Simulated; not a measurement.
## TiB$_{2}$: field-gradient calculation

- system: TiB$_{2}$ (P6/mmm, 3 atoms in the cell)
- method: DFT, PBE, PAW with the program's default frozen-core files, scalar-relativistic, no spin polarisation

The structure derives from an entry of the Crystallography Open Database. Its volume is 0.96 times that of the source entry. It belongs to a series of runs on one base structure; here: volume scaled by 0.96, PAW files. Figures and captions count atoms from 1; the log counts them from 0 in places.

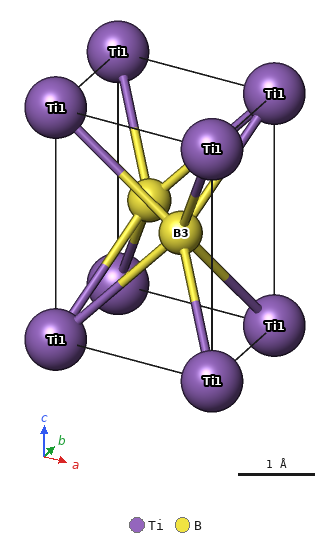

Fig. 1: The input geometry (ball-and-stick view of the cell of the calculation, seen slightly off an axis; atoms are numbered from 1 in the order of the input). Near neighbours in the crystal (not all of them lie inside the picture): Ti has 12 B at 2.35 Å; B has 3 B at 1.73 Å and 6 Ti at 2.35 Å.

The input
```yaml
crystal:
  lattice:
    - [2.9882580721, 0.0, 0.0]
    - [-1.4941290361, 2.5879074035, 0.0]
    - [0.0, 0.0, 3.1847676243]
  atoms:
    - { symbol: Ti, position: [0.0, 0.0, 0.0] }
    - { symbol: B, position: [0.3333333333, 0.6666666667, 0.5] }
    - { symbol: B, position: [0.6666666667, 0.3333333333, 0.5] }
kpoints:
  mp_grid: { grid: [15, 15, 13] }
scf:
  occupations: { method: fermi_dirac, width: 0.08 }
hamiltonian:
  xc: pbe
  pseudopotentials: { kind: paw }
output:
  forces: true
  stress: true
  eigenvalues: true
  efg: { contact_densities: true }
```

Machine: 1 thread of AMD EPYC (Zen 5), 176 GiB of memory available, shared host.

Command:
```bash
dft run input.yaml --threads 1 --pin off --max-ram 6144MiB --backend cpu --events-out ev --progress --plain --runs-dir out
```

The program's output
```
Engine: dft, x86_64-unknown-linux-gnu
Pseudopotentials: kind: paw
Pseudopotential: Ti, paw, valence charge 12, recommended cutoff 420 eV (normal), Ti.paw
Pseudopotential: B, paw, valence charge 3, recommended cutoff 420 eV (normal), B.paw
Functional definition: PBE
  parameter kappa = 0.804
  parameter beta = 0.06672455060314922
  exchange = pbe_x(kappa = kappa, mu = beta*pi^2/3)
  correlation = pbe_c(beta = beta)
Crystal: 3 atoms, lattice volume = 24.629 Å³
Basis set: ecut = 420 eV, 467 PW (Γ), exchange–correlation on 40×40×48 points (8 copies of the dense FFT grid, shifted against one another)
Bands: 13, of which v1, the nominal top of the filled ones, is band 9 counted from 1 (8 counted from 0)
Symmetry: 24 space group operations
Space group: P6/mmm (ITA 191), of the structure as read, at distance tolerance 2.9e-5 Å
k-points: 189 of 2925
Non-local potential: Ti, projectors of the file, l = 0: 3, l = 1: 2, l = 2: 3, l = 3: 1
Non-local potential: B, projectors of the file, l = 0: 2, l = 1: 2, l = 2: 1
PAW form: soft (Blöchl's): semilocal exchange-correlation on the pseudo side does not see the compensation charge
PAW one-centre angular grid: Ti, 590 points (default); XC on 64 Gauss nodes
PAW one-centre angular grid: B, 110 points (default); XC on 64 Gauss nodes
Initial density: superposition of atomic densities (neutral atoms: chi_scale 0, normalization atom), corrected by the library's trained network
Initial wavefunctions: pseudopotential atomic-orbital guess
Functional: x = pbe(κ = 0.804, μ = 0.2195149727645171), c = pbe(β = 0.06672455060314922)
SCF iter   1: F=—  HF=-2814.661539 eV  |F-HF|=—  |Δ(HF+E_count)|=         —  Δρ=3.07e-3  dr2=1.81e-3  ethr=1.77e-3  ⟨swp⟩=4.4  Hψ=11952  notcnv=0
preconditioner: auto → none  [metal: Δε(μ)=0.057 eV  Ē_g=8.376 eV  σ=0.080 eV  W_gap=0.17  n_scr=8 (ndim 8)  ℏωp=23.7 eV  f_vac=0.000  D(μ)=0.36/eV (n_scr^D=0)  sad-step TF]
SCF iter   2: F=—  HF=-2814.660927 eV  |F-HF|=—  |Δ(HF+E_count)|=   6.12e-4  Δρ=1.64e-3  dr2=5.38e-4  ethr=1.01e-5  ⟨swp⟩=1.5  Hψ=4424  notcnv=0
SCF iter   3: F=—  HF=-2814.660809 eV  |F-HF|=—  |Δ(HF+E_count)|=   1.18e-4  Δρ=1.32e-4  dr2=3.84e-6  ethr=2.99e-6  ⟨swp⟩=2.9  Hψ=4112  notcnv=0
SCF iter   4: F=—  HF=-2814.660812 eV  |F-HF|=—  |Δ(HF+E_count)|=   3.57e-6  Δρ=1.90e-5  dr2=9.90e-8  ethr=2.14e-8  ⟨swp⟩=2.4  Hψ=3339  notcnv=0
iter 5 did not close the SCF: its close was put off for the readings that it lacked (scf_convergence_deferred on its scf_iter line)
SCF iter   5: F=-2814.660812 eV  HF=-2814.660812 eV  |F-HF|=1.93e-9  |Δ(HF+E_count)|=   5.52e-9  Δρ=4.08e-6  dr2=2.98e-9  ethr=5.50e-10  ⟨swp⟩=2.1  Hψ=2929  notcnv=0
SCF iter   6: F=-2814.660812 eV  HF=-2814.660812 eV  |F-HF|=4.55e-13  |Δ(HF+E_count)|=  7.59e-10  Δρ=2.87e-7  dr2=7.66e-12  ethr=1.66e-11  ⟨swp⟩=1.9  Hψ=7592  notcnv=0
SCF 1 converged in 6 iterations: F = -2814.660812 eV  dr2 = 7.66e-12
  greatest PAW one-centre occupation: 0.999 electrons in one spin orbital (limit 2), on the Ti atom at site 0 (counted from 0), in its partial waves of l = 0
SCF converged after 6 iterations
Free energy (F): -2814.660812 eV
Harris-Foulkes:  -2814.660812 eV  (|F-HF|=4.55e-13)
Internal energy: -2814.653142 eV  (E = F + TS)
E sigma→0 (E₀):  -2814.656977 eV
Entropy (-TS):   -0.007670 eV (-2.557 meV/atom)
Fermi energy:    15.866278 eV
--- Per-component energies (eV) ---
  E_band       = -81.876136
  E_kinetic    = 379.523146
  E_local      = -763.726699  (includes V_loc(G=0)·N_el)
  E_nonlocal   = 29.073554
  E_hartree    = 326.898200
  E_xc         = -166.193001
  E_vxc        = -204.244164  (∫ρ·V_xc dr)
  E_paw        = -1204.916797  (= ΣΔE_a)
  E_vpaw       = -176.298534  (= ΣTr[D̂ρ^β])
  E_aug_tail   = 0.000104  (compensation charges beyond the density's cutoff)
  E_ewald      = -1415.311649
  E_smearing   = -0.007670  (= −TS)
  E_closure    = 0.000000  (closes the sum)
  Σ components = -2814.660812   (vs F -2814.660812, Δ=0.00e0)
--- Forces (eV/Å), atoms counted from 1 ---
  atom   1  Ti    -0.00000000    -0.00000000     0.00000000
  atom   2  B     -0.00000000    -0.00000000     0.00000000
  atom   3  B      0.00000000     0.00000000     0.00000000
  max |Σ_I F_I| component: 5.55e-17 eV/Å
--- Stress (GPa, compression-positive) ---
       12.700122       0.000000       0.000000
        0.000000      12.700122       0.000000
        0.000000       0.000000       9.248467
  P = ⅓ Tr σ = 11.5496 GPa (115.496 kbar)
--- PAW observables at the nuclei: V_zz in 10²¹ V/m², potentials from the cell's mean, atoms counted from 1 ---
  atom   1  Ti V_zz =    +2.074963   η = 0.0000   by run symmetry: allowed
            electrostatic potential = -2533.878152 V   contact ρ = 56783.467308 e/Å³
  atom   2  B  V_zz =    +0.293477   η = 0.0000   by run symmetry: allowed
            electrostatic potential = -332.472909 V   contact ρ = 486.321989 e/Å³
  atom   3  B  V_zz =    +0.293477   η = 0.0000   by run symmetry: allowed
            electrostatic potential = -332.472909 V   contact ρ = 486.321989 e/Å³
--- Band table (eV; the first three rows and the last of 189) ---
  k-point 0: bands = ["-40.9769", "-17.3484", "-17.0042", "-17.0042", "2.1048", "13.1484", "13.1484", "13.4974", "13.6282", "17.8621", "17.8621", "19.6931", "19.6931"]
  k-point 1: bands = ["-40.9759", "-17.3622", "-17.0032", "-17.0032", "2.1882", "12.5612", "13.2131", "13.2131", "14.4860", "17.6431", "17.6431", "19.5471", "19.5471"]
  k-point 2: bands = ["-40.9730", "-17.4003", "-17.0001", "-17.0001", "2.4310", "11.5132", "13.4057", "13.4057", "15.3215", "17.1535", "17.1535", "19.1365", "19.1365"]
  k-point 188: bands = ["-40.8866", "-17.4551", "-17.2974", "-17.2974", "7.1070", "7.1070", "9.9780", "12.6238", "12.6238", "18.5110", "20.2302", "20.2302", "20.7376"]
```

Summary

| quantity | value |
| --- | --- |
| outcome | converged |
| space group (tolerance 0.01 Å) | P6/mmm (191) |
| electrons treated | 18 |
| free energy | −2814.6608 eV |
| Fermi energy | 15.866 eV |
| pressure | 11.55 GPa |
| field gradient V_zz (10²¹ V/m²) | Ti 2.07, B 0.29, B 0.29 |
| largest force (length of the vector) | under 0.001 eV/Å |
| wall time | 1.9 s |
| peak memory | 0.4 GiB |

The cell is under a pressure of 11.5 GPa at this level, so it is not at its volume of zero pressure.
